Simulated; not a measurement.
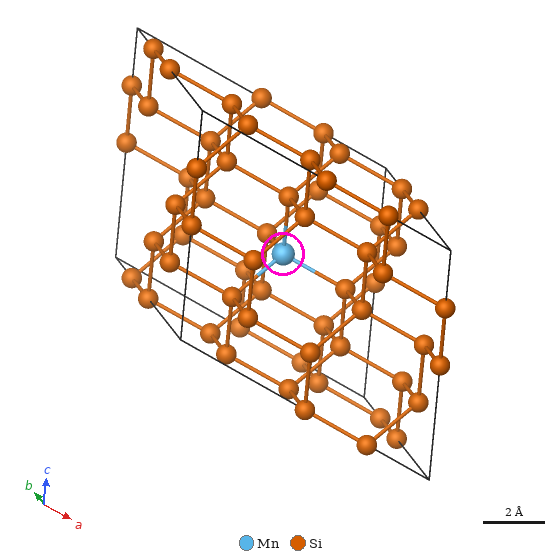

The crystal in a ball-and-stick representation, seen slightly off an axis. Thin lines show the supercell, with boundary atoms drawn in all their periodic places. The host is Si, in a cell of 32 sites, and the cell carries a charge of -1. A ring marks the defect's site.

Question: Identify the point defect.

Answer: Manganese on a silicon site (a substitutional impurity). It is bonded to four Si in a tetrahedral arrangement at about 2.4 Å.

Computed with an electronic-structure code, DFT PBEsol, scalar-relativistic, plane waves, PAW. Settings: a 420 eV plane-wave basis, Brillouin-zone sampling on a 3×3×3 mesh, Gaussian smearing of 0.02 eV, collinear spins.

Question: Is there a net spin in the supercell?

Answer: Yes, a net moment of 3.9 μB per cell in this solution.

The atoms were relaxed in the host's cell with DFT PBEsol, scalar-relativistic, plane waves, PAW.

A run of the PBEsol relaxation behind this (32 atoms in its input) took 77 s of wall time on 4 threads of Arm Neoverse V2, with a peak memory of 1.8 GiB. The machine was shared, and the program was a development build.
